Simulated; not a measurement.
TlGaTe2 (space group I4/mcm, No. 140): a calculation's input that goes back to an entry of the Crystallography Open Database (an earlier step may have relaxed or displaced it).

Space group I4/mcm (No. 140). a = 8.429 Å, b = 8.429 Å, c = 6.865 Å, α = 90.00°, β = 90.00°, γ = 90.00°

| atom | site | symmetry | x | y | z |
| --- | --- | --- | --- | --- | --- |
| Tl | 4a | 422 | 0.0000 | 0.0000 | 0.7500 |
| Ga | 4b | -42m | 0.5000 | 0.0000 | 0.2500 |
| Te | 8h | m.2m | 0.6700 | 0.1700 | 0.0000 |

Describe how the polyhedra about Ga are linked (bonds: Ga–Te below 3 Å).

Ga: GaTe4 tetrahedron, sharing edges with two neighbours.

They form chains of edge-sharing tetrahedra along [001]. Their corner atoms also have Tl as close neighbours (those links are not drawn).

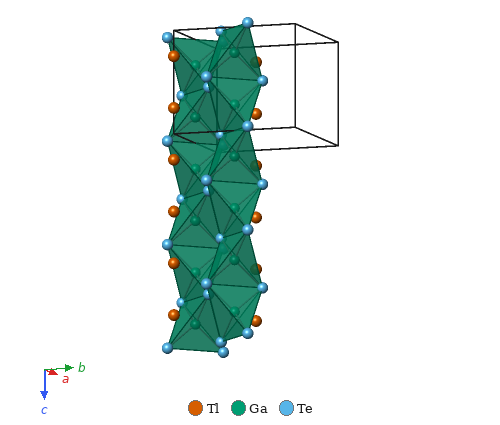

Polyhedra are drawn about Ga (bonds: Ga–Te below 3 Å); other atoms are plain spheres.

Timing: the PBE+D3(BJ) single point behind this (16 atoms in its input) took 5.8 s on 4 threads (processor not recorded). The program was a development build.
